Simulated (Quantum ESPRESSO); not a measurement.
# Run report: NbAs, relaxation of cell and atoms (part 2 of 2)

NbAs (I4₁md, 4 atoms in the cell); Kohn-Sham DFT of a periodic cell, PBEsol, DFT+U, GBRV 1.5 PBEsol, no spin polarisation (Quantum ESPRESSO 7.5); cutoff 612.26 eV, 5×5×5 k-mesh, fermi-dirac of 0.05 eV. The structure derives from an entry of the Crystallography Open Database.

Geometry of the input (Å; fractional positions):
```
-1.7259  1.7259  5.8400
1.7259  -1.7259  5.8400
1.7259  1.7259  -5.8400
Nb 0.5000  0.0000  0.5000
Nb 0.7500  0.7500  0.0000
As 0.9160  0.4160  0.5000
As 0.1660  0.1660  0.0000
```

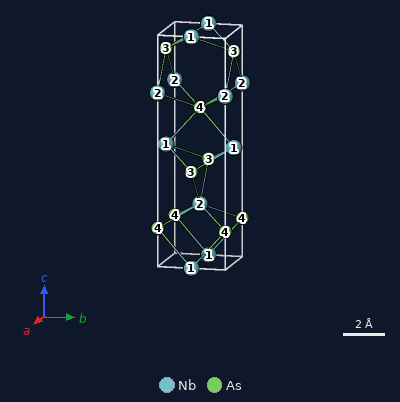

Fig. 1: The structure (ball-and-stick view of the cell 2 times as large as that of the calculation, set on its symmetry axes, seen slightly off an axis; atoms are numbered from 1 in the order of the input). An atom can appear more than once, as a periodic image.

Log, continued
```
     total energy              =    -315.69065694 Ry
     estimated scf accuracy    <       0.00000892 Ry

     iteration #  7     ecut=    45.00 Ry     beta= 0.30
     Davidson diagonalization with overlap
     ethr =  2.48E-08,  avg # of iterations =  5.0

     total energy              =    -315.69066530 Ry
     estimated scf accuracy    <       0.00000226 Ry

     iteration #  8     ecut=    45.00 Ry     beta= 0.30
     Davidson diagonalization with overlap
     ethr =  6.28E-09,  avg # of iterations =  2.7

     total energy              =    -315.69066591 Ry
     estimated scf accuracy    <       0.00000009 Ry

     iteration #  9     ecut=    45.00 Ry     beta= 0.30
     Davidson diagonalization with overlap
     ethr =  2.62E-10,  avg # of iterations =  4.3

     total energy              =    -315.69066598 Ry
     estimated scf accuracy    <       0.00000002 Ry

     iteration # 10     ecut=    45.00 Ry     beta= 0.30
     Davidson diagonalization with overlap
     ethr =  5.13E-11,  avg # of iterations =  1.4

     total energy              =    -315.69066598 Ry
     estimated scf accuracy    <          5.6E-09 Ry

[... 55 further cycles ...]
     iteration #  5     ecut=    45.00 Ry     beta= 0.30
     Davidson diagonalization with overlap
     ethr =  3.62E-06,  avg # of iterations =  4.2

     total energy              =    -315.69288525 Ry
     estimated scf accuracy    <       0.00163189 Ry

     iteration #  6     ecut=    45.00 Ry     beta= 0.30
     Davidson diagonalization with overlap
     ethr =  3.62E-06,  avg # of iterations =  2.0

     total energy              =    -315.69309949 Ry
     estimated scf accuracy    <       0.00003551 Ry

     iteration #  7     ecut=    45.00 Ry     beta= 0.30
     Davidson diagonalization with overlap
     ethr =  9.86E-08,  avg # of iterations =  2.2

     total energy              =    -315.69310113 Ry
     estimated scf accuracy    <       0.00000992 Ry

     iteration #  8     ecut=    45.00 Ry     beta= 0.30
     Davidson diagonalization with overlap
     ethr =  2.76E-08,  avg # of iterations =  2.2

     total energy              =    -315.69310323 Ry
     estimated scf accuracy    <       0.00000006 Ry

     iteration #  9     ecut=    45.00 Ry     beta= 0.30
     Davidson diagonalization with overlap
     ethr =  1.79E-10,  avg # of iterations =  7.3

     total energy              =    -315.69310340 Ry
     estimated scf accuracy    <       0.00000026 Ry

     iteration # 10     ecut=    45.00 Ry     beta= 0.30
     Davidson diagonalization with overlap
     ethr =  1.79E-10,  avg # of iterations =  2.0

     total energy              =    -315.69310342 Ry
     estimated scf accuracy    <       0.00000002 Ry

     iteration # 11     ecut=    45.00 Ry     beta= 0.30
     Davidson diagonalization with overlap
     ethr =  4.81E-11,  avg # of iterations =  2.7

     total energy              =    -315.69310342 Ry
     estimated scf accuracy    <          4.1E-09 Ry

     iteration # 12     ecut=    45.00 Ry     beta= 0.30
     Davidson diagonalization with overlap
     ethr =  1.14E-11,  avg # of iterations =  1.9

     total energy              =    -315.69310342 Ry
     estimated scf accuracy    <          2.6E-10 Ry

     iteration # 13     ecut=    45.00 Ry     beta= 0.30
     Davidson diagonalization with overlap
     ethr =  7.21E-13,  avg # of iterations =  2.9

     total energy              =    -315.69310342 Ry
     estimated scf accuracy    <          2.4E-11 Ry

     iteration # 14     ecut=    45.00 Ry     beta= 0.30
     Davidson diagonalization with overlap
     ethr =  1.00E-13,  avg # of iterations =  3.3

     End of self-consistent calculation

     =================== HUBBARD OCCUPATIONS ===================
     ------------------------ ATOM    1 ------------------------
     Tr[ns(  1)] =   6.42585
     eigenvalues:
       0.628  0.637  0.646  0.646  0.656
     eigenvectors (columns):
      -0.000 -0.219 -0.000  0.000  0.976
      -1.000 -0.000  0.000 -0.000 -0.000
      -0.000  0.000 -1.000 -0.000 -0.000
       0.000 -0.976 -0.000  0.000 -0.219
       0.000 -0.000  0.000 -1.000  0.000
     occupation matrix ns (before diag.):
       0.655 -0.000 -0.000 -0.004  0.000
      -0.000  0.628 -0.000  0.000  0.000
      -0.000 -0.000  0.646  0.000  0.000
      -0.004  0.000  0.000  0.637 -0.000
       0.000  0.000  0.000 -0.000  0.646
     ------------------------ ATOM    2 ------------------------
     Tr[ns(  2)] =   6.42585
     eigenvalues:
       0.628  0.637  0.646  0.646  0.656
     eigenvectors (columns):
       0.000 -0.219  0.000  0.000  0.976
       0.000 -0.000  1.000 -0.000 -0.000
       1.000  0.000 -0.000 -0.000  0.000
      -0.000  0.976  0.000  0.000  0.219
      -0.000  0.000 -0.000 -1.000  0.000
     occupation matrix ns (before diag.):
       0.655 -0.000 -0.000  0.004  0.000
      -0.000  0.646 -0.000  0.000  0.000
      -0.000 -0.000  0.628  0.000  0.000
       0.004  0.000  0.000  0.637 -0.000
       0.000  0.000  0.000 -0.000  0.646

     Number of occupied Hubbard levels =   12.8517

          k = 0.0000 0.0000 0.0000 (  2315 PWs)   bands (ev):

   -40.0262 -40.0163 -16.3166 -16.1927 -16.1927 -16.0300 -16.0300 -15.9658
     1.3640   3.5748   8.2573  11.6099  12.4179  12.4218  12.4218  12.8072
    13.2976  13.2976  15.3960  16.0316  17.2857  17.8787  17.8787  18.6356
    18.8085  18.8085  20.2305  20.8556  23.5662

          k = 0.3703 0.3703-0.0000 (  2348 PWs)   bands (ev):

   -40.0164 -39.9945 -16.3037 -16.2769 -16.2336 -16.1077 -16.0938 -15.9695
     2.2505   3.7710   8.9329  10.2257  10.9197  11.5790  11.7830  12.9943
    13.7036  13.8821  14.7759  15.2821  16.7590  17.5524  18.5340  18.7902
    18.7976  20.2954  23.0732  23.1077  23.9825

          k = 0.7407 0.7407-0.0000 (  2336 PWs)   bands (ev):

   -39.9962 -39.9820 -16.3903 -16.3872 -16.2064 -16.2048 -16.1102 -16.0155
     3.3544   3.6804   9.1336   9.1897  10.2450  10.7776  11.5443  11.8784
    13.6384  14.2628  16.3517  16.9091  17.0728  18.0913  18.5097  18.9640
    20.0519  20.4543  21.1030  21.6546  22.7670

          k = 0.3703-0.0000 0.1092 (  2325 PWs)   bands (ev):

   -40.0217 -40.0045 -16.3102 -16.2597 -16.1849 -16.1106 -16.0201 -15.9762
     1.8925   3.6358   8.5683  10.8251  11.3665  12.0318  12.7580  12.9070
    12.9941  13.7701  15.0060  15.6625  16.3895  17.3802  17.7735  18.6948
    19.3146  20.1716  21.5021  22.7619  23.4726

          k = 0.7407 0.3703 0.1092 (  2343 PWs)   bands (ev):

   -40.0114 -39.9878 -16.4150 -16.2677 -16.2300 -16.1728 -16.0799 -15.9973
     3.1131   3.7239   8.7327   9.4530  10.5600  10.8878  12.0651  12.4801
    13.5784  13.9155  15.2809  16.4172  16.8937  17.4692  18.0944  18.6926
    19.1590  21.0612  22.1357  23.1222  23.5563

          k = 1.1110 0.7407 0.1092 (  2340 PWs)   bands (ev):

   -39.9916 -39.9872 -16.3913 -16.3892 -16.2061 -16.2016 -16.0760 -16.0495
     3.4546   3.5581   9.2548   9.3935  10.1828  10.1918  11.8769  11.9519
    13.7869  13.9431  16.6878  16.8714  17.4978  17.5045  18.3850  18.7228
    20.5389  20.6096  21.0834  22.0192  22.4769

          k = 0.7407-0.0000 0.2184 (  2316 PWs)   bands (ev):

   -40.0223 -39.9968 -16.4294 -16.2552 -16.1794 -16.1717 -16.0135 -16.0039
     3.0288   3.6289   8.5555   9.1226  11.0892  11.4469  12.4000  12.8647
    13.1245  14.5273  14.7158  15.8963  16.5592  17.1424  17.4521  18.7150
    19.5595  21.2073  21.7978  22.3464  23.4349

          k = 1.1110 0.3703 0.2184 (  2335 PWs)   bands (ev):

   -40.0087 -39.9908 -16.4168 -16.2690 -16.2284 -16.1480 -16.0779 -16.0217
     3.2135   3.5932   8.9334   9.2099  10.5644  11.2112  11.8994  12.3449
    13.4146  13.8534  15.6728  16.3931  17.0395  17.6787  18.1507  18.2947
    19.4085  20.3850  22.0399  22.9647  23.6172

          k = 0.3703-0.3703 0.2184 (  2322 PWs)   bands (ev):

   -40.0140 -39.9962 -16.2953 -16.2801 -16.2204 -16.1051 -16.0885 -15.9949
     2.3642   3.5742   9.2287  10.2717  10.9550  11.4466  11.6608  12.6160
    13.7146  13.7891  15.1680  15.4738  16.9040  17.6952  18.1175  18.7216
    19.1393  19.8973  22.6827  23.0916  24.0421

          k = 0.7407 0.7407 0.2184 (  2338 PWs)   bands (ev):

   -39.9950 -39.9835 -16.3912 -16.3874 -16.2080 -16.2026 -16.0993 -16.0257
     3.3802   3.6467   9.1307   9.2712  10.2679  10.5659  11.6515  11.8959
    13.6879  14.1556  16.4489  16.9609  17.1699  17.8327  18.6770  18.7486
    20.2485  20.5764  20.8046  22.1798  22.3505

          k =-0.0000-0.0000 0.2184 (  2335 PWs)   bands (ev):

   -40.0231 -40.0152 -16.2843 -16.1951 -16.1951 -16.0273 -16.0273 -16.0007
     1.5260   3.2622   8.7568  11.4621  12.1878  12.1878  12.2236  12.6172
    13.6679  13.6679  15.4515  15.9649  17.4358  17.4358  17.6751  17.9934
    19.1594  19.1594  20.9408  21.2309  23.8772

          k =-0.0000-0.3703 0.3276 (  2322 PWs)   bands (ev):

   -40.0170 -40.0060 -16.2994 -16.2229 -16.1879 -16.1039 -16.0311 -16.0166
     2.1560   3.2004   9.2471  10.5433  11.3400  12.0262  12.1547  12.8609
    12.9034  14.3544  14.8998  16.1488  16.2385  17.2752  18.1986  18.2358
    18.7505  20.3995  21.4599  23.0289  23.7504

          k =-0.0000 1.1110-0.1092 (  2325 PWs)   bands (ev):

   -40.0196 -39.9996 -16.4320 -16.2452 -16.1729 -16.1551 -16.0444 -16.0027
     3.1729   3.4589   8.4895   9.1792  11.4336  11.4940  12.2837  12.3576
    13.1939  14.4385  14.9915  16.2736  16.4987  17.1830  17.4420  18.3380
    19.9726  20.5335  21.2045  22.6015  24.2005

          k =-1.4814-0.3703-0.1092 (  2321 PWs)   bands (ev):

   -40.0079 -40.0011 -16.2888 -16.2856 -16.1679 -16.1121 -16.0776 -16.0511
     2.6822   3.1332   9.9494  10.4325  10.7645  10.8409  11.8229  12.2211
    13.5515  13.5815  15.9789  16.0870  16.8700  17.1017  18.1825  18.4955
    19.5680  19.5807  22.4548  22.5465  24.2412

          k = 0.0000 0.7407 0.0000 (  2329 PWs)   bands (ev):

   -40.0236 -39.9954 -16.4286 -16.2504 -16.2026 -16.1711 -16.0047 -15.9963
     2.9712   3.7042   8.4451   9.3454  10.8327  11.4100  12.4590  12.9765
    13.2357  14.3113  14.7867  15.8122  16.5524  17.2007  17.4698  19.0233
    19.2368  21.4231  21.6742  22.3195  23.7098

          k = 0.3703 1.1110 0.0000 (  2326 PWs)   bands (ev):

   -40.0065 -39.9933 -16.4184 -16.2691 -16.2221 -16.1356 -16.0776 -16.0382
     3.3598   3.4288   8.7863   9.5662  10.3518  11.2591  11.8772  12.2612
    13.4295  13.7891  16.0091  16.5282  16.9334  17.4923  17.9312  18.8216
    19.2108  20.0789  21.9093  23.2550  23.6967

          k =-0.0000-0.0000 0.4368 (  2328 PWs)   bands (ev):

   -40.0172 -40.0143 -16.1988 -16.1988 -16.1984 -16.0903 -16.0230 -16.0230
     1.9745   2.6115   9.9037  11.0113  11.9354  11.9531  11.9531  12.0380
    14.1813  14.1813  15.6014  15.7971  16.8571  16.8571  17.9390  18.1487
    19.5565  19.5565  21.3155  21.7214  23.2130

          k =-0.0000 1.4814-0.0000 (  2317 PWs)   bands (ev):

   -40.0126 -40.0084 -16.2992 -16.1896 -16.1562 -16.1242 -16.0780 -16.0145
     2.5744   2.6890   9.9613  10.2504  11.1879  11.7246  12.0135  12.8783
    12.9078  14.7452  14.7966  15.9904  16.6285  17.3659  17.7977  18.1166
    18.7766  20.5372  21.3529  23.2699  23.8697

     the Fermi energy is    14.6743 ev

!    total energy              =    -315.69310342 Ry
     estimated scf accuracy    <          8.3E-13 Ry
     smearing contrib. (-TS)   =      -0.00079394 Ry
     internal energy E=F+TS    =    -315.69230948 Ry

     The total energy is F=E-TS. E is the sum of the following terms:
     one-electron contribution =     -45.89683564 Ry
     hartree contribution      =      41.27748918 Ry
     xc contribution           =     -99.60915208 Ry
     ewald contribution        =    -211.80128577 Ry
     Hubbard energy            =       0.33747481 Ry

     convergence has been achieved in  14 iterations

     Forces acting on atoms (cartesian axes, Ry/au):

     atom    1 type  1   force =     0.00000000   -0.00000000    0.00001347
     atom    2 type  1   force =     0.00000000   -0.00000000    0.00001347
     atom    3 type  2   force =    -0.00000000    0.00000000   -0.00001347
     atom    4 type  2   force =     0.00000000   -0.00000000   -0.00001347

     Total force =     0.000027     Total SCF correction =     0.000000

     Computing stress (Cartesian axis) and pressure

          total   stress  (Ry/bohr**3)                   (kbar)     P=        0.00
  -0.00000002   0.00000000   0.00000000           -0.00        0.00        0.00
  -0.00000000  -0.00000002  -0.00000000           -0.00       -0.00       -0.00
  -0.00000000  -0.00000000   0.00000005           -0.00       -0.00        0.01

=------------------------------------------------------------------------------=
   JOB DONE.
=------------------------------------------------------------------------------=
```

Results in brief

- outcome: converged
- space group (tolerance 0.01 Å): I4₁md (109)
- electrons treated: 36
- free energy: −4295.2235 eV
- Fermi energy: 14.674 eV
- gap on the k-point mesh: none (metallic)
- pressure: 0.00 GPa
- final volume: 67.72 Å³
- largest force (length of the vector) at the end: under 0.001 eV/Å
- final cell: a = 6.280 Å, b = 6.280 Å, c = 6.280 Å, α = 148.41°, β = 148.41°, γ = 45.28°
- hardware: 2 threads of AMD EPYC (Zen 5), 16 GiB of memory available, shared host
- wall time: 1.9 min (CPU time 3.7 min)
- peak memory: 0.4 GiB

Notes

Points of doubt noted for this run: coarse mesh. The k-point mesh may be coarse for a cell of this size, so the results may not be converged.
